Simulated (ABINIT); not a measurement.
Run report: BaZrO3, optical-spectrum calculation (part 2 of 2)

The same run, continued: BaZrO3 (Pm-3m, 5 atoms in the cell); Kohn-Sham DFT of a periodic cell, LDA, PseudoDojo NC SR LDA v0.4.1 standard, no spin polarisation (ABINIT 10.8.3); cutoff 952.4 eV, 8×8×8 k-mesh, fixed occupations. The structure derives from an entry of the Crystallography Open Database.

Geometry of the input (Å; fractional positions):
```
4.1913  0.0000  0.0000
0.0000  4.1913  0.0000
0.0000  0.0000  4.1913
Ba 0.0000  0.0000  0.0000
Zr 0.5000  0.5000  0.5000
O  0.5000  0.5000  0.0000
O  0.5000  0.0000  0.5000
O  0.0000  0.5000  0.5000
```

## Log, continued
```
--- !ResultsGS
iteration_state: {dtset: 1, }
comment   : Summary of ground state results
lattice_vectors:
- [  7.9204847,   0.0000000,   0.0000000, ]
- [  0.0000000,   7.9204847,   0.0000000, ]
- [  0.0000000,   0.0000000,   7.9204847, ]
lattice_lengths: [   7.92048,    7.92048,    7.92048, ]
lattice_angles: [ 90.000,  90.000,  90.000, ] # degrees, (23, 13, 12)
lattice_volume:   4.9688430E+02
convergence: {deltae: -5.514E-12, res2:  1.835E-13, residm:  2.605E-15, diffor: null, }
etotal    :  -1.28760943E+02
entropy   :   0.00000000E+00
fermie    :   2.21177746E-01
cartesian_stress_tensor: # hartree/bohr^3
- [  2.05188981E-04,   0.00000000E+00,   0.00000000E+00, ]
- [  0.00000000E+00,   2.05188981E-04,   0.00000000E+00, ]
- [  0.00000000E+00,   0.00000000E+00,   2.05188981E-04, ]
pressure_GPa:  -6.0369E+00
xred      :
- [  0.0000E+00,   0.0000E+00,   0.0000E+00, Ba]
- [  5.0000E-01,   5.0000E-01,   5.0000E-01, Zr]
- [  5.0000E-01,   5.0000E-01,   0.0000E+00,  O]
- [  5.0000E-01,   0.0000E+00,   5.0000E-01,  O]
- [  0.0000E+00,   5.0000E-01,   5.0000E-01,  O]
cartesian_forces: # hartree/bohr
- [ -0.00000000E+00,  -0.00000000E+00,  -0.00000000E+00, ]
- [ -0.00000000E+00,  -0.00000000E+00,  -0.00000000E+00, ]
- [ -0.00000000E+00,  -0.00000000E+00,  -0.00000000E+00, ]
- [ -0.00000000E+00,  -0.00000000E+00,  -0.00000000E+00, ]
- [ -0.00000000E+00,  -0.00000000E+00,  -0.00000000E+00, ]
force_length_stats: {min:   0.00000000E+00, max:   0.00000000E+00, mean:   0.00000000E+00, }
...

 Integrated electronic density in atomic spheres:
 ------------------------------------------------
 Atom  Sphere_radius  Integrated_density
    1        2.00000          5.26709644
    2        2.00000          8.30301058
    3        2.00000          6.21185362
    4        2.00000          6.21185362
    5        2.00000          6.21185362
================================================================================

 ----iterations are completed or convergence reached----

 Mean square residual over all n,k,spin=   40.862E-18; max=  26.054E-16
 reduced coordinates (array xred) for    5 atoms
       0.000000000000      0.000000000000      0.000000000000
       0.500000000000      0.500000000000      0.500000000000
       0.500000000000      0.500000000000      0.000000000000
       0.500000000000      0.000000000000      0.500000000000
       0.000000000000      0.500000000000      0.500000000000
 rms dE/dt=  0.0000E+00; max dE/dt=  0.0000E+00; dE/dt below (all hartree)
    1       0.000000000000      0.000000000000      0.000000000000
    2       0.000000000000      0.000000000000      0.000000000000
    3       0.000000000000      0.000000000000      0.000000000000
    4       0.000000000000      0.000000000000      0.000000000000
    5       0.000000000000      0.000000000000      0.000000000000

 cartesian coordinates (angstrom) at end:
    1      0.00000000000000     0.00000000000000     0.00000000000000
    2      2.09567000000000     2.09567000000000     2.09567000000000
    3      2.09567000000000     2.09567000000000     0.00000000000000
    4      2.09567000000000     0.00000000000000     2.09567000000000
    5      0.00000000000000     2.09567000000000     2.09567000000000

 cartesian forces (hartree/bohr) at end:
    1     -0.00000000000000    -0.00000000000000    -0.00000000000000
    2     -0.00000000000000    -0.00000000000000    -0.00000000000000
    3     -0.00000000000000    -0.00000000000000    -0.00000000000000
    4     -0.00000000000000    -0.00000000000000    -0.00000000000000
    5     -0.00000000000000    -0.00000000000000    -0.00000000000000
 frms,max,avg= 0.0000000E+00 0.0000000E+00   0.000E+00  0.000E+00  0.000E+00 h/b

 cartesian forces (eV/Angstrom) at end:
    1     -0.00000000000000    -0.00000000000000    -0.00000000000000
    2     -0.00000000000000    -0.00000000000000    -0.00000000000000
    3     -0.00000000000000    -0.00000000000000    -0.00000000000000
    4     -0.00000000000000    -0.00000000000000    -0.00000000000000
    5     -0.00000000000000    -0.00000000000000    -0.00000000000000
 frms,max,avg= 0.0000000E+00 0.0000000E+00   0.000E+00  0.000E+00  0.000E+00 e/A
 length scales=  1.889726125908  1.889726125908  1.889726125908 bohr
              =  1.000000000000  1.000000000000  1.000000000000 angstroms
 Fermi (or HOMO) energy (hartree) =   0.22118   Average Vxc (hartree)=  -0.42210
 Eigenvalues (hartree) for nkpt=  20  k points:
 kpt#   1, nband= 20, wtk=  0.01563, kpt=  0.0625  0.0625  0.0625 (reduced coord)
  -1.49682   -0.70416   -0.69736   -0.69736   -0.69612   -0.36486   -0.35307   -0.35307
  -0.15501   -0.15501   -0.15334    0.16298    0.16777    0.16777    0.17944    0.17944
   0.18720    0.20760    0.21092    0.21092
 prteigrs : prtvol=0 or 1, do not print more k-points.

--- !EnergyTerms
iteration_state     : {dtset: 1, }
comment             : Components of total free energy in Hartree
kinetic             :  5.40322353034207E+01
hartree             :  2.46176278465265E+01
xc                  : -2.91274382166230E+01
Ewald energy        : -9.89944784172203E+01
psp_core            :  5.12422170124905E+00
local_psp           : -8.52443729950620E+01
non_local_psp       :  8.31261541807423E-01
total_energy        : -1.28760943235902E+02
total_energy_eV     : -3.50376375978895E+03
band_energy         : -8.78046311723118E+00
...

 Cartesian components of stress tensor (hartree/bohr^3)
  sigma(1 1)=  2.05188981E-04  sigma(3 2)=  0.00000000E+00
  sigma(2 2)=  2.05188981E-04  sigma(3 1)=  0.00000000E+00
  sigma(3 3)=  2.05188981E-04  sigma(2 1)=  0.00000000E+00

-Cartesian components of stress tensor (GPa)         [Pressure= -6.0369E+00 GPa]
- sigma(1 1)=  6.03686824E+00  sigma(3 2)=  0.00000000E+00
- sigma(2 2)=  6.03686824E+00  sigma(3 1)=  0.00000000E+00
- sigma(3 3)=  6.03686824E+00  sigma(2 1)=  0.00000000E+00

================================================================================
== DATASET  2 ==================================================================

--- !DatasetInfo
iteration_state: {dtset: 2, }
dimensions: {natom: 5, nkpt: 20, mband: 36, nsppol: 1, nspinor: 1, nspden: 1, mpw: 4930, }
cutoff_energies: {ecut:  35.0, pawecutdg:  -1.0, }
electrons: {nelect:   4.00000000E+01, charge:   0.00000000E+00, occopt:   1.00000000E+00, tsmear:   1.00000000E-02, }
meta: {optdriver: 0, ionmov: 0, optcell: 0, iscf: -2, paral_kgb: 0, }
...

 mkfilename : getden/=0, take file _DEN from output of DATASET   1.

 Exchange-correlation functional for the present dataset will be:
  LDA: Perdew-Wang 92 LSD fit to Ceperley-Alder data - ixc=7
  J.P.Perdew and Y.Wang, PRB 45, 13244 (1992)

 Real(R)+Recip(G) space primitive vectors, cartesian coordinates (Bohr,Bohr^-1):
 R(1)=  7.9204847  0.0000000  0.0000000  G(1)=  0.1262549  0.0000000  0.0000000
 R(2)=  0.0000000  7.9204847  0.0000000  G(2)=  0.0000000  0.1262549  0.0000000
 R(3)=  0.0000000  0.0000000  7.9204847  G(3)=  0.0000000  0.0000000  0.1262549
 Unit cell volume ucvol=  4.9688430E+02 bohr^3
 Angles (23,13,12)=  9.00000000E+01  9.00000000E+01  9.00000000E+01 degrees

 getcut: wavevector=  0.0000  0.0000  0.0000  ngfft=  45  45  45
         ecut(hartree)=     35.000   => boxcut(ratio)=   2.08594
--------------------------------------------------------------------------------

================================================================================
 Non-SCF case, kpt    1 (  0.06250  0.06250  0.06250), residuals and eigenvalues=
  2.89E-13  3.76E-13  2.43E-13  3.32E-13  9.22E-13  2.27E-13  5.39E-13  6.56E-13
  3.81E-13  5.97E-13  1.32E-13  4.01E-13  1.41E-13  1.81E-13  7.92E-13  7.85E-13
  6.31E-13  3.73E-13  8.09E-13  4.22E-13  4.47E-13  6.37E-13  5.64E-13  4.64E-13
  5.86E-13  8.86E-13  8.65E-13  3.23E-13  4.17E-13  5.79E-13  4.84E-13  4.45E-13
  8.54E-12  8.68E-11  2.45E-09  5.48E-08
 -1.4968E+00 -7.0416E-01 -6.9736E-01 -6.9736E-01 -6.9612E-01 -3.6486E-01
 -3.5307E-01 -3.5307E-01 -1.5501E-01 -1.5501E-01 -1.5334E-01  1.6298E-01
  1.6777E-01  1.6777E-01  1.7944E-01  1.7944E-01  1.8720E-01  2.0760E-01
  2.1092E-01  2.1092E-01  3.4379E-01  3.4454E-01  3.4454E-01  3.9864E-01
  3.9864E-01  4.4338E-01  5.0645E-01  5.0645E-01  5.3349E-01  5.3895E-01
  5.3895E-01  7.5161E-01  7.7034E-01  7.7034E-01  8.1289E-01  8.4124E-01
 prteigrs : prtvol=0 or 1, do not print more k-points.

--- !ResultsGS
iteration_state: {dtset: 2, }
comment   : Summary of ground state results
lattice_vectors:
- [  7.9204847,   0.0000000,   0.0000000, ]
- [  0.0000000,   7.9204847,   0.0000000, ]
- [  0.0000000,   0.0000000,   7.9204847, ]
lattice_lengths: [   7.92048,    7.92048,    7.92048, ]
lattice_angles: [ 90.000,  90.000,  90.000, ] # degrees, (23, 13, 12)
lattice_volume:   4.9688430E+02
convergence: {deltae:  0.000E+00, res2:  0.000E+00, residm:  9.990E-13, diffor:  0.000E+00, }
etotal    :  -1.28760943E+02
entropy   :   0.00000000E+00
fermie    :   2.21177746E-01
cartesian_stress_tensor: null
pressure_GPa: null
xred      :
- [  0.0000E+00,   0.0000E+00,   0.0000E+00, Ba]
- [  5.0000E-01,   5.0000E-01,   5.0000E-01, Zr]
- [  5.0000E-01,   5.0000E-01,   0.0000E+00,  O]
- [  5.0000E-01,   0.0000E+00,   5.0000E-01,  O]
- [  0.0000E+00,   5.0000E-01,   5.0000E-01,  O]
cartesian_forces: null
force_length_stats: {min: null, max: null, mean: null, }
...

 Integrated electronic density in atomic spheres:
 ------------------------------------------------
 Atom  Sphere_radius  Integrated_density
    1        2.00000          5.26709644
    2        2.00000          8.30301058
    3        2.00000          6.21185362
    4        2.00000          6.21185362
    5        2.00000          6.21185362
================================================================================

 ----iterations are completed or convergence reached----

 Mean square residual over all n,k,spin=   47.202E-14; max=  99.903E-14
 reduced coordinates (array xred) for    5 atoms
       0.000000000000      0.000000000000      0.000000000000
       0.500000000000      0.500000000000      0.500000000000
       0.500000000000      0.500000000000      0.000000000000
       0.500000000000      0.000000000000      0.500000000000
       0.000000000000      0.500000000000      0.500000000000

 cartesian coordinates (angstrom) at end:
    1      0.00000000000000     0.00000000000000     0.00000000000000
    2      2.09567000000000     2.09567000000000     2.09567000000000
    3      2.09567000000000     2.09567000000000     0.00000000000000
    4      2.09567000000000     0.00000000000000     2.09567000000000
    5      0.00000000000000     2.09567000000000     2.09567000000000
 length scales=  1.889726125908  1.889726125908  1.889726125908 bohr
              =  1.000000000000  1.000000000000  1.000000000000 angstroms
 Eigenvalues (hartree) for nkpt=  20  k points:
 kpt#   1, nband= 36, wtk=  0.01563, kpt=  0.0625  0.0625  0.0625 (reduced coord)
  -1.49682   -0.70416   -0.69736   -0.69736   -0.69612   -0.36486   -0.35307   -0.35307
  -0.15501   -0.15501   -0.15334    0.16298    0.16777    0.16777    0.17944    0.17944
   0.18720    0.20760    0.21092    0.21092    0.34379    0.34454    0.34454    0.39864
   0.39864    0.44338    0.50645    0.50645    0.53349    0.53895    0.53895    0.75161
   0.77034    0.77034    0.81289    0.84124
 prteigrs : prtvol=0 or 1, do not print more k-points.

================================================================================
== DATASET  3 ==================================================================

--- !DatasetInfo
iteration_state: {dtset: 3, }
dimensions: {natom: 5, nkpt: 20, mband: 32, nsppol: 1, nspinor: 1, nspden: 1, mpw: 4930, }
cutoff_energies: {ecut:  35.0, pawecutdg:  -1.0, }
electrons: {nelect:   4.00000000E+01, charge:   0.00000000E+00, occopt:   1.00000000E+00, tsmear:   1.00000000E-02, }
meta: {optdriver: 8, wfk_task: 7, }
...

 mkfilename : getwfk/=0, take file _WFK from output of DATASET   2.

 Exchange-correlation functional for the present dataset will be:
  LDA: Perdew-Wang 92 LSD fit to Ceperley-Alder data - ixc=7
  J.P.Perdew and Y.Wang, PRB 45, 13244 (1992)

--------------------------------------------------------------------------------

 Computation of velocity matrix elements (DDK)

 Parameters extracted from the Abinit header:
    ecut:     35.0
    nkpt:    512
    mband:   36
    nsppol:  1
    nspinor: 1
    useylm:  0
    inclvkb: 2
    bmin: 1, bmax: 36
    Computing diagonal and off-diagonal matrix elements
    Between band index bmin: 1, bmax: 36

== END DATASET(S) ==============================================================
================================================================================

 -outvars: echo values of variables after computation  --------
            acell      1.8897261259E+00  1.8897261259E+00  1.8897261259E+00 Bohr
           etotal1    -1.2876094324E+02
           etotal3     0.0000000000E+00
            fcart1    -0.0000000000E+00 -0.0000000000E+00 -0.0000000000E+00
                      -0.0000000000E+00 -0.0000000000E+00 -0.0000000000E+00
                      -0.0000000000E+00 -0.0000000000E+00 -0.0000000000E+00
                      -0.0000000000E+00 -0.0000000000E+00 -0.0000000000E+00
                      -0.0000000000E+00 -0.0000000000E+00 -0.0000000000E+00
            fcart3     0.0000000000E+00  0.0000000000E+00  0.0000000000E+00
                       0.0000000000E+00  0.0000000000E+00  0.0000000000E+00
                       0.0000000000E+00  0.0000000000E+00  0.0000000000E+00
                       0.0000000000E+00  0.0000000000E+00  0.0000000000E+00
                       0.0000000000E+00  0.0000000000E+00  0.0000000000E+00
            rprim      4.1913400000E+00  0.0000000000E+00  0.0000000000E+00
                       0.0000000000E+00  4.1913400000E+00  0.0000000000E+00
                       0.0000000000E+00  0.0000000000E+00  4.1913400000E+00
           strten1     2.0518898097E-04  2.0518898097E-04  2.0518898097E-04
                       0.0000000000E+00  0.0000000000E+00  0.0000000000E+00
           strten3     0.0000000000E+00  0.0000000000E+00  0.0000000000E+00
                       0.0000000000E+00  0.0000000000E+00  0.0000000000E+00
           xangst      0.0000000000E+00  0.0000000000E+00  0.0000000000E+00
                       2.0956700000E+00  2.0956700000E+00  2.0956700000E+00
                       2.0956700000E+00  2.0956700000E+00  0.0000000000E+00
                       2.0956700000E+00  0.0000000000E+00  2.0956700000E+00
                       0.0000000000E+00  2.0956700000E+00  2.0956700000E+00
             xred      0.0000000000E+00  0.0000000000E+00  0.0000000000E+00
                       5.0000000000E-01  5.0000000000E-01  5.0000000000E-01
                       5.0000000000E-01  5.0000000000E-01  0.0000000000E+00
                       5.0000000000E-01  0.0000000000E+00  5.0000000000E-01
                       0.0000000000E+00  5.0000000000E-01  5.0000000000E-01
 Calculation completed.
```

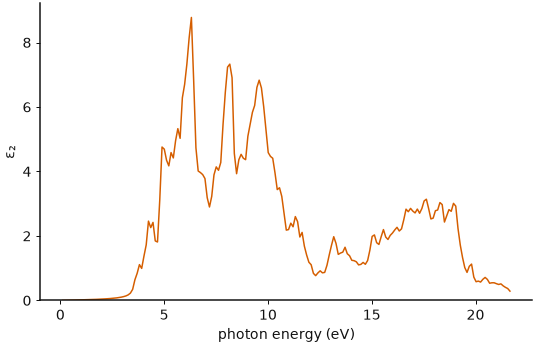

Imaginary part of the dielectric function (first component that the program prints). The highest peak, 8.8, lies at 6.31 eV.

## Key numbers

```json
{"quantity": "outcome", "value": "converged"}
{"quantity": "space group (tolerance 0.01 Å)", "value": "Pm-3m (221)"}
{"quantity": "electrons treated", "value": "40"}
{"quantity": "free energy", "value": "−3503.7638 eV"}
{"quantity": "Fermi energy", "value": "6.019 eV"}
{"quantity": "pressure", "value": "−6.04 GPa"}
{"quantity": "largest force (length of the vector)", "value": "under 0.001 eV/Å"}
{"quantity": "hardware", "value": "1 thread of Arm Neoverse V1, 112 GiB of memory available, shared host"}
{"quantity": "wall time", "value": "6 min"}
{"quantity": "peak memory", "value": "1.5 GiB"}
```

## Notes

Points of doubt noted for this run: cutoff too low for stress; dojo041 ba apart from other sets. The cell is under a tension of 6.0 GPa at this level, so it is not at its volume of zero pressure.
